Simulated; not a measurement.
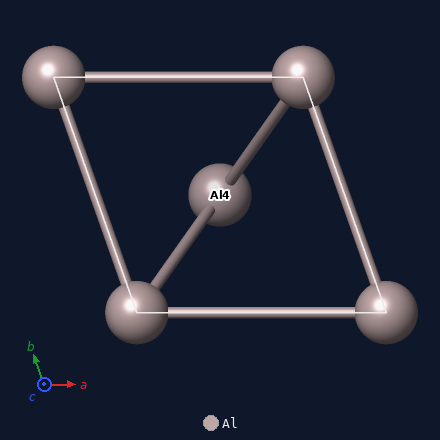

The system is Al (Im-3m, No. 229; 4 atoms in the cell); the picture shows the reference structure. Gamma surface: rigid slide across a plane, one fault a cell; the plane is (0 1 1) of the conventional cell. Places are given modulo a cell vector. The map is drawn in real space over the plane of the slide. Nothing is relaxed (rigid halves, spacing across the cut fixed). Grid: 10 × 10 points; 31 points were computed and 69 follow by symmetry. All energies are given in mJ/m² relative to the lowest grid point. Method: DFT PBEsol, scalar-relativistic, plane waves, PAW. Settings: cutoff 420 eV, k-mesh 16×16×5 in the order of the run's cell vectors, gaussian smearing 0.15 eV, no spin polarisation.

Its coordinates:

```
CELL_PARAMETERS angstrom
-1.60632 1.60632 -1.60632
-1.60632 -1.60632 1.60632
0.00000 6.42527 6.42527
ATOMIC_POSITIONS crystal
Al 0.00000 0.00000 0.87500
Al 0.50000 0.50000 0.12500
Al 0.00000 0.00000 0.37500
Al 0.50000 0.50000 0.62500
```

Range: slide along a1 from 0.0 to 0.9; slide along a2 from 0.0 to 0.9.

Predict the map.

The lowest grid point is at (1/10, 8/10) of the cell vectors. The same energy is found at (8/10, 1/10) of the cell vectors. The reference structure, at (0/10, 0/10) of the cell vectors, is a saddle of this map. The highest grid point, (5/10, 5/10) of the cell vectors, lies 1448 mJ/m² above the lowest.

| slide along a2 ↓, slide along a1 → | 0/10 | 1/10 | 2/10 | 3/10 | 4/10 | 5/10 | 6/10 | 7/10 | 8/10 | 9/10 |
| --- | --- | --- | --- | --- | --- | --- | --- | --- | --- | --- |
| 9/10 | 81 | 14 | 0 | 52 | 154 | 259 | 322 | 329 | 277 | 180 |
| 8/10 | 96 | 0 | 25 | 163 | 374 | 567 | 665 | 633 | 484 | 277 |
| 7/10 | 112 | 52 | 163 | 427 | 736 | 970 | 1035 | 904 | 633 | 329 |
| 6/10 | 131 | 154 | 374 | 736 | 1099 | 1312 | 1288 | 1035 | 665 | 322 |
| 5/10 | 146 | 259 | 567 | 970 | 1312 | 1448 | 1312 | 970 | 567 | 259 |
| 4/10 | 131 | 322 | 665 | 1035 | 1288 | 1312 | 1099 | 736 | 374 | 154 |
| 3/10 | 112 | 329 | 633 | 904 | 1035 | 970 | 736 | 427 | 163 | 52 |
| 2/10 | 96 | 277 | 484 | 633 | 665 | 567 | 374 | 163 | 25 | 0 |
| 1/10 | 81 | 180 | 277 | 329 | 322 | 259 | 154 | 52 | 0 | 14 |
| 0/10 | 74 | 81 | 96 | 112 | 131 | 146 | 131 | 112 | 96 | 81 |

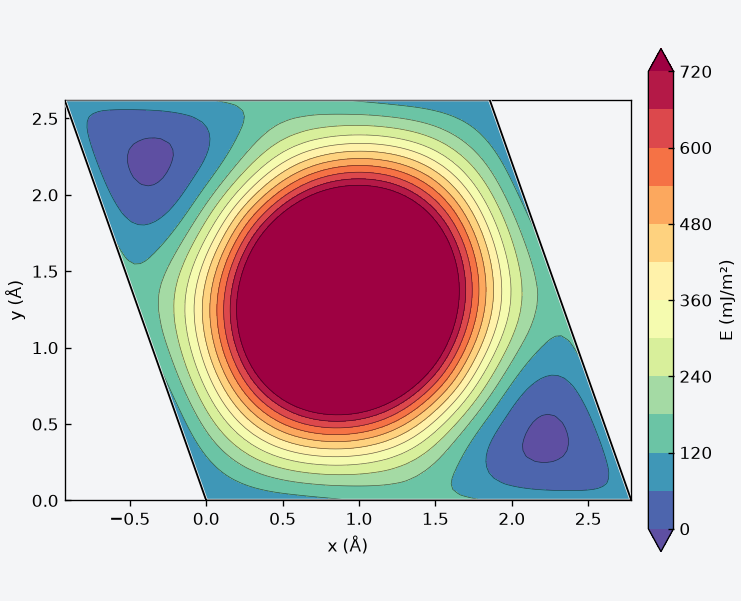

Drawn: filled contours, the outline of one cell of the plane, one colour for all values above the top of the scale. Between grid points the surface is interpolated.

Each point was launched as `dft run input.yaml --threads 2 --pin off --max-ram 4096MiB --backend cpu --events-out ev --progress --plain --runs-dir out`. The whole map (31 points run) took 14 min on 2 threads of Arm Neoverse N1 (shared host).

PAW datasets: the set soft_1.
